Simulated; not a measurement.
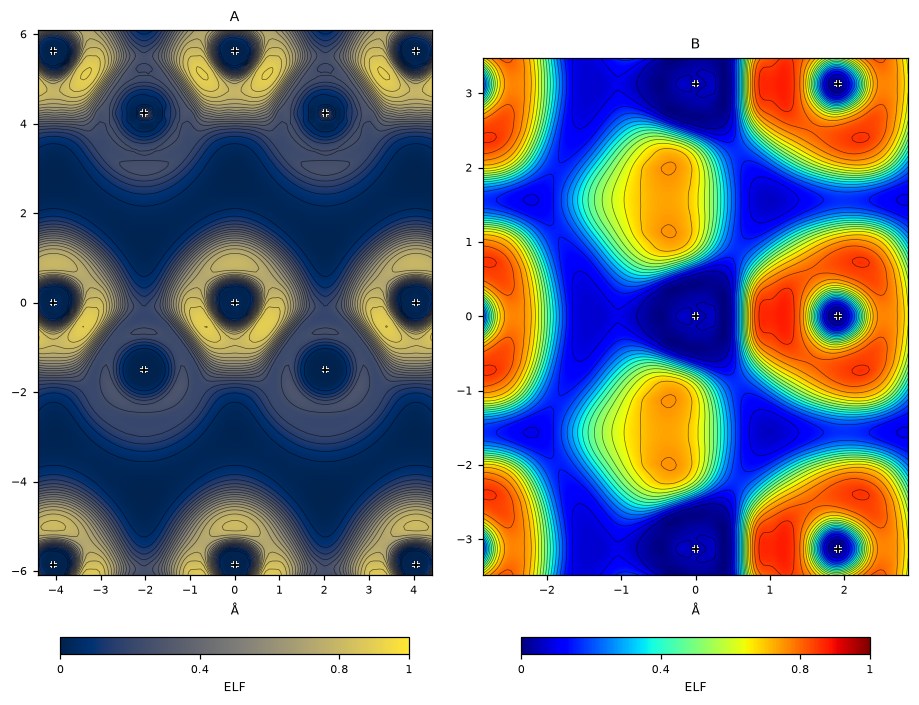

The electron localisation function of 2 systems, each on a plane through atoms (crosses mark nuclei in the plane).

Theory: DFT PBEsol, scalar-relativistic, plane waves, PAW.

System 1: AlN, the (11̄0) plane of the conventional cell. Space group P6₃mc; computed pressure about −3 GPa in this cell.

```yaml
crystal:
  lattice:
    - [3.13025, 0.00000, 0.00000]
    - [-1.56512, 2.71087, 0.00000]
    - [0.00000, 0.00000, 5.01799]
  atoms:
    - { symbol: Al, position: [0.33333, 0.66667, 0.99923] }
    - { symbol: Al, position: [0.66667, 0.33333, 0.49923] }
    - { symbol: N, position: [0.33333, 0.66667, 0.38077] }
    - { symbol: N, position: [0.66667, 0.33333, 0.88077] }
```

System 2: InGaP$_{2}$, the (011) plane of the calculation cell. Space group R3m; a cell that goes back to a database of computed crystals (as listed there, or changed since), not necessarily the ambient phase; computed pressure about −3 GPa in this cell.

> Which map belongs to which system?

Panel A is system 2, InGaP$_{2}$: the plane holds In, Ga and P. In–P (2.52 Å): the ELF peaks at about 0.90 in the valence shell of P, 0.9 Å from its nucleus, and is about 0.55 at the midpoint. Panel B is system 1, AlN: the plane holds Al and N. Al–N (1.91 Å): the ELF peaks at about 0.90 in the valence shell of N, 0.7 Å from its nucleus, and is about 0.85 at the midpoint.

Cost: of two timed runs behind this (PBEsol single point; inputs of 4 to 12 atoms), the shorter took 86 s of wall time and the longer 2.3 min, on 1 to 2 threads of Arm Neoverse V1 or Intel Xeon at 2.7 GHz. Launch command of the longer: `dft run input.yaml --threads 2 --pin off --max-ram 5120MiB --backend cpu --events-out ev --progress --plain --runs-dir out`. The hosts were shared with other jobs. The program was a development build.
